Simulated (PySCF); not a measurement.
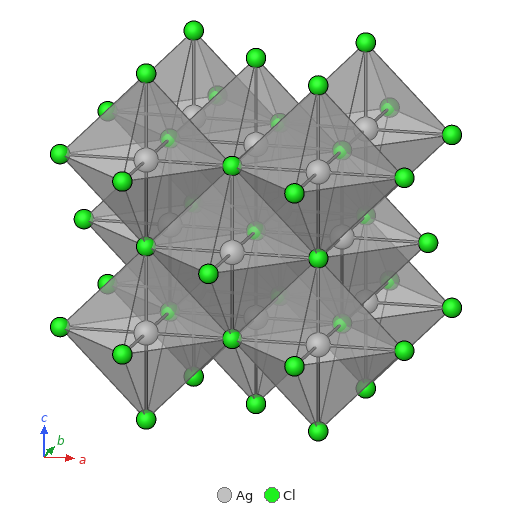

System: AgCl, space group Fm-3m (No. 225). The picture shows the conventional cell.

Structure:
```cif
data_structure
_symmetry_space_group_name_H-M 'P 1'
_symmetry_Int_Tables_number 1
_cell_length_a 3.8679
_cell_length_b 3.8679
_cell_length_c 3.8679
_cell_angle_alpha 60.000
_cell_angle_beta 60.000
_cell_angle_gamma 60.000
_cell_volume 40.92
loop_
_atom_site_label
_atom_site_type_symbol
_atom_site_fract_x
_atom_site_fract_y
_atom_site_fract_z
_atom_site_occupancy
Ag1 Ag 0.00000 0.00000 0.00000 1
Cl1 Cl 0.50000 0.50000 0.50000 1
```

Computed with PySCF 2.14.0: periodic DFT in Gaussian orbitals, no spin polarisation; energies at scaled volumes of the given cell, shape and fractions fixed, counted from the fit's minimum, third-order Birch-Murnaghan fit. Level: PBEsol.

- k mesh: 4×4×4
- occupations: Fermi–Dirac
- smearing width: 0.05 eV
- potentials: DZVP MOLOPT SR/GTH PBE
- density cutoff: 77 Ha
- program settings: basis Ag DZVP-MOLOPT-SR-GTH-q11, basis Cl DZVP-MOLOPT-SR-GTH-q7

Predict the energy against volume. The volume takes the values 19.23, 19.64, 20.05, 20.46, 20.87, 21.28, 21.69 Å³/atom.

A third-order Birch–Murnaghan fit gives V0 = 20.70 Å³/atom, B0 = 52.8 GPa and B′ = 5.1. The energy is 19.91 meV/atom at volume 19.23 Å³/atom and 7.06 meV/atom at 21.69 Å³/atom; the lowest computed point is at volume 20.87 Å³/atom (0.22 meV/atom), and no other minimum shows.

| volume (Å³/atom) | energy (meV/atom) |
| --- | --- |
| 19.23 | 19.91 |
| 19.64 | 9.92 |
| 20.05 | 3.58 |
| 20.46 | 0.47 |
| 20.87 | 0.22 |
| 21.28 | 2.51 |
| 21.69 | 7.06 |

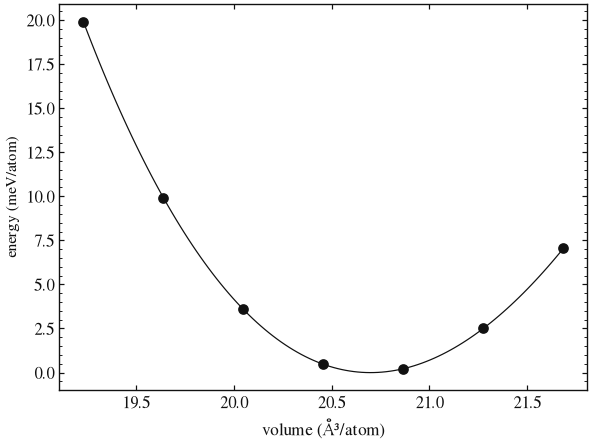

Caveats: coarse k mesh.

Time and hardware: the PySCF run behind this (2 atoms in its input) took 6.6 min on 4 threads of AMD EPYC 7R43 (Zen 3). The host was shared, so the time is rough.
